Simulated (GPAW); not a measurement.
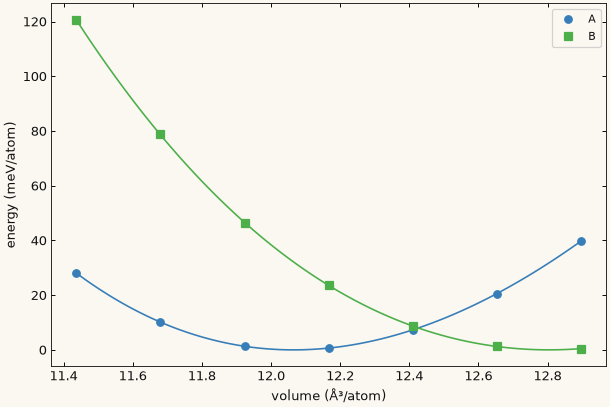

The figure compares two calculations of the energy against volume, each curve from its own zero. The first is for ZrN, space group Fm-3m (No. 225).

The cell holds 2 atoms.

Method: PAW DFT in plane waves, on a grid or in atomic orbitals, no spin polarisation; energies at scaled volumes of the given cell, shape and fractions fixed, counted from the fit's minimum, third-order Birch-Murnaghan fit (GPAW 26.7.0). Level: PBE.

- k mesh: 8×8×8
- occupations: Fermi–Dirac
- smearing width: 0.05 eV
- potentials: GPAW PAW data sets (gpaw data 1.2.1)
- wave cutoff: 800 eV
- program settings: basis pw

In the second, the level changes from PBE to vdW-DF2.

Which of A and B is the second calculation, and what did the change do?

Answer. B. The equilibrium volume rises from 12.06 to 12.80 Å³/atom (+6.1 %) and the bulk modulus falls from 250 to 218 GPa (−13 %).

V0 and the bulk modulus come from third-order Birch–Murnaghan fits.

Wall times with 2 atoms in the input: PBE equation of state, 63 s; vdW-DF2 equation of state, 68 s. They ran on one thread of Intel Xeon 6975P-C (Granite Rapids). The times give a sense of scale, and aren't a controlled comparison. The hosts were shared with other jobs.
